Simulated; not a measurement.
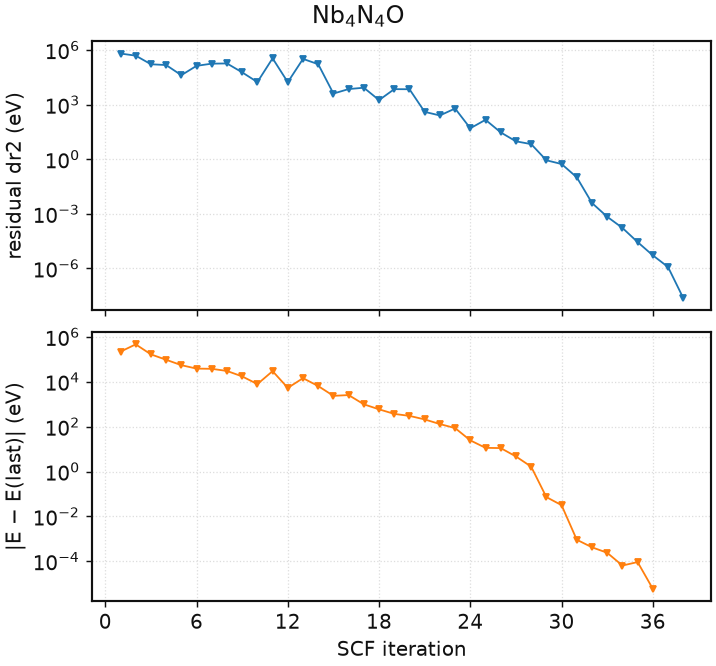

The plot shows the SCF iterations of a calculation: density residual dr2, distance of the Harris–Foulkes energy from its last value. Energy differences below 3 × 10⁻⁶ eV aren't drawn. The starting density is a sum of atomic densities corrected by a trained network.

Nb₄N₄O (slab, 9 atoms in the cell), run with an electronic-structure code.

```
crystal:
  lattice:
    - [1.63911454, 0.0, 0.0]
    - [0.0, 1.63911454, 0.0]
    - [0.0, 0.0, 13.53145001]
  atoms:
    - { symbol: Nb, position: [0.0, 0.0, 0.3324111234] }
    - { symbol: "N", position: [0.5, 0.5, 0.3324111234] }
    - { symbol: Nb, position: [0.5, 0.5, 0.4180655805] }
    - { symbol: "N", position: [0.0, 0.0, 0.4180655805] }
    - { symbol: Nb, position: [0.0, 0.0, 0.5068370839] }
    - { symbol: "N", position: [0.5, 0.5, 0.5045062829] }
    - { symbol: Nb, position: [0.5, 0.5, 0.5849961894] }
    - { symbol: "N", position: [0.0, 0.0, 0.5962768142] }
    - { symbol: O, position: [0.0, 0.3333333333, 0.7574091564] }
basis:
  ecutwfc: 420
kpoints:
  mp_grid: { grid: [9, 9, 1] }
hamiltonian:
  xc: pbesol
scf:
  occupations: { method: gaussian, width: 0.1 }
  max_iter: 60
output:
  forces: true
  eigenvalues: true
  stress: true
efield:
  axis: 3
  dipole_correction: true
  ramp_width: 0.04
```

Launched with:
```bash
dft run input.yaml --threads 2 --pin off --max-ram 5120MiB --backend cpu --events-out ev --progress --plain --runs-dir out
```

**Was self-consistency reached?**

The run converged; it took 38 iterations. The residual falls unevenly and jumps up by a factor of two or more 6 times on the way down, most sharply at step 11 (by a factor of about 20).

**Is anything amiss with this input?**

The input holds a fault (a lattice far too small). The SCF closed all the same, which doesn't make the results meaningful for the real system.

The run behind this (9 atoms in its input) took 51 s of wall time on 2 threads of Intel Xeon Platinum 8488C (Sapphire Rapids), with a peak memory of 0.36 GiB. The host was shared with other jobs. The program was a development build.
